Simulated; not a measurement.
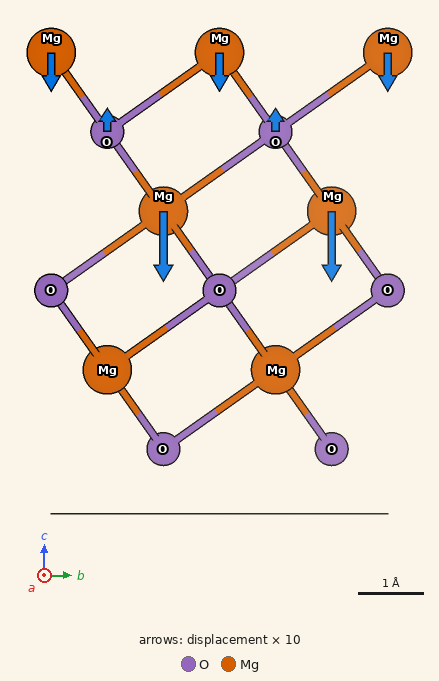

A constrained relaxation of a slab of composition MgO (cut from the Fm-3m phase). The starting structure is drawn; blue arrows show the displacements, 10 times their true length.

The picture is a ball-and-stick view of the cell of the calculation, outlined in the plane, without the vacuum, seen along the a axis.

Case: clean slab, lower planes held. The slab is the (1 1 1) face of MgO. 12 atoms are held fixed.

These are results of DFT PBE, scalar-relativistic, plane waves, PAW, not measurements.

Input file:
```yaml
crystal:
  lattice:
    - [6.0158464379, 0.0, 0.0]
    - [-3.007923219, 5.2098758405, 0.0]
    - [0.0, 0.0, 22.1398975599]
  atoms:
    - { symbol: O, position: [0.1666666667, 0.3333333333, 0.3613386186] }
    - { symbol: O, position: [0.1666666667, 0.8333333333, 0.3613386186] }
    - { symbol: O, position: [0.6666666667, 0.3333333333, 0.3613386186] }
    - { symbol: O, position: [0.6666666667, 0.8333333333, 0.3613386186] }
    - { symbol: Mg, position: [0.3333333333, 0.1666666667, 0.4168031712] }
    - { symbol: Mg, position: [0.3333333333, 0.6666666667, 0.4168031712] }
    - { symbol: Mg, position: [0.8333333333, 0.1666666667, 0.4168031712] }
    - { symbol: Mg, position: [0.8333333333, 0.6666666667, 0.4168031712] }
    - { symbol: O, position: [0.5, 0.5, 0.4722677237] }
    - { symbol: O, position: [0.5, 0.0, 0.4722677237] }
    - { symbol: O, position: [0.0, 0.5, 0.4722677237] }
    - { symbol: O, position: [0.0, 0.0, 0.4722677237] }
    - { symbol: Mg, position: [0.6666666667, 0.3333333333, 0.5277322763] }
    - { symbol: Mg, position: [0.6666666667, 0.8333333333, 0.5277322763] }
    - { symbol: Mg, position: [0.1666666667, 0.3333333333, 0.5277322763] }
    - { symbol: Mg, position: [0.1666666667, 0.8333333333, 0.5277322763] }
    - { symbol: O, position: [0.8333333333, 0.6666666667, 0.5831968288] }
    - { symbol: O, position: [0.8333333333, 0.1666666667, 0.5831968288] }
    - { symbol: O, position: [0.3333333333, 0.6666666667, 0.5831968288] }
    - { symbol: O, position: [0.3333333333, 0.1666666667, 0.5831968288] }
    - { symbol: Mg, position: [0.0, 0.5, 0.6386613814] }
    - { symbol: Mg, position: [0.0, 0.0, 0.6386613814] }
    - { symbol: Mg, position: [0.5, 0.5, 0.6386613814] }
    - { symbol: Mg, position: [0.5, 0.0, 0.6386613814] }
basis:
  ecutwfc: 420
kpoints:
  mp_grid: { grid: [3, 3, 1] }
hamiltonian:
  xc: pbe
scf:
  occupations: { method: gaussian, width: 0.05 }
output:
  forces: true
  eigenvalues: true
relax:
  adjacent_minimum: "off"
  f_tol: 0.03
  max_steps: 70
  constraints: [{ sites: [0, 1, 2, 3, 4, 5, 6, 7, 8, 9, 10, 11] }]
efield:
  axis: 3
  dipole_correction: true
  ramp_width: 0.04
```

Command:
```bash
dft run input.yaml --threads 4 --pin off --max-ram 10240MiB --backend cpu --events-out ev --progress --plain --runs-dir out
```

Question: Atoms of which element are displaced furthest, and by how much?

Answer: Magnesium: up to 0.11 Å, against 0.04 Å for oxygen.

Question: What happened in the run?

Answer: The energy falls by 0.407 eV per cell of the calculation in 4 geometry steps. Largest force component left free by the constraints: 1.4 eV/Å at the start, 0.002 eV/Å at the end. The largest moves, 0.11 Å, are those of Mg13, Mg14, Mg15 and Mg16. Mg13 goes along the normal (−c). Largest moves by element: Mg 0.11 Å, O 0.04 Å. The cell stays as it was. Among the contacts that change: Mg13–O17 2.127 → 2.216 Å, O10–Mg13 2.127 → 2.065 Å. Bond angles that change, for instance: O10–Mg16–O17 180.0° → 174.4°, Mg13–O20–Mg22 180.0° → 174.6°, O17–Mg16–O19 90.0° → 85.5°. The run took 47 s on 4 threads of Arm Neoverse V1, with other jobs on the host, peak memory 1.3 GiB.
